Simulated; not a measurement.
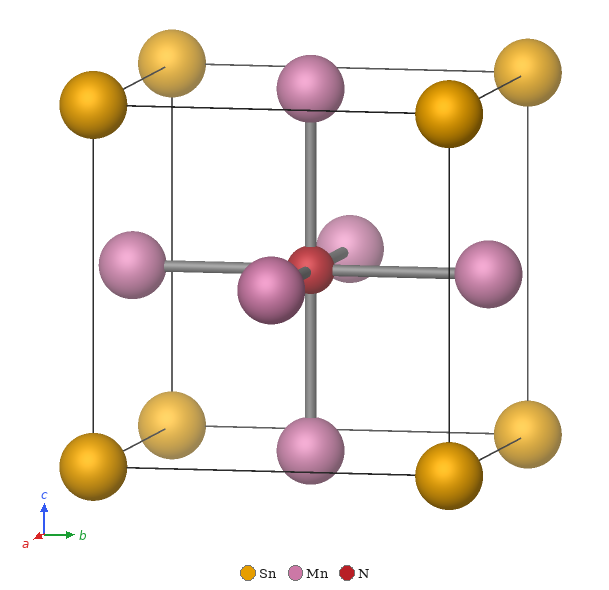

The figure gives a ball-and-stick picture of the atoms, viewed slightly off an axis. The simulation cell is outlined; an atom on or near a face, edge or corner is repeated at each equivalent position.

```xyz
5
Lattice="4.1036 0.0000 0.0000 0.0000 4.1036 0.0000 0.0000 0.0000 4.1036" Properties=species:S:1:pos:R:3 pbc="T T T"
Sn    0.0000    0.0000    0.0000
Mn    0.0000    2.0518    2.0518
Mn    2.0518    0.0000    2.0518
Mn    2.0518    2.0518    0.0000
N     2.0518    2.0518    2.0518
```

Level of theory: DFT, PAW plane waves, PBE+U. Settings were 420 eV cutoff, a 6×6×6 k-point grid, Fermi-Dirac smearing of 0.1 eV, U_eff = 3.53 eV on Mn d, spinor wavefunctions. The state is non-collinear with no net moment. The pressure of the cell is 17 GPa.

Q: List the Bader charges.

A: Mn +0.83 e; Sn -0.83 e; N -1.66 e.

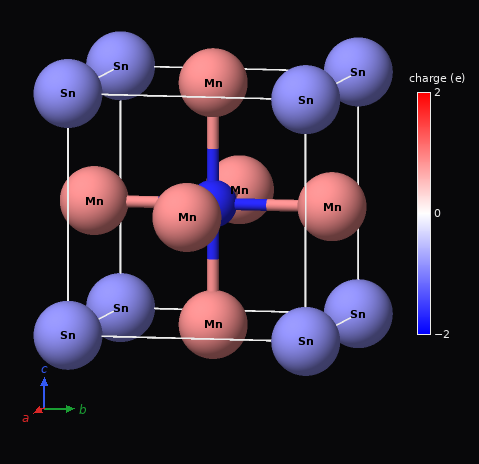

The atoms coloured by those charges.

Note that this is a structure as deposited in the Crystallography Open Database, scaled to 103.2 % of the listed volume, and that it hasn't been relaxed. It was the input of a calculation with the program.

At this level of theory the cell isn't at rest (compressed, at 17 GPa), so its distances can differ from those at equilibrium, the more so the softer the solid, and its magnetic state may change on relaxation.

Run time: the run behind this (5 atoms in its input) needed 1.9 min of wall time on 2 threads (processor not recorded). The program was a development build.
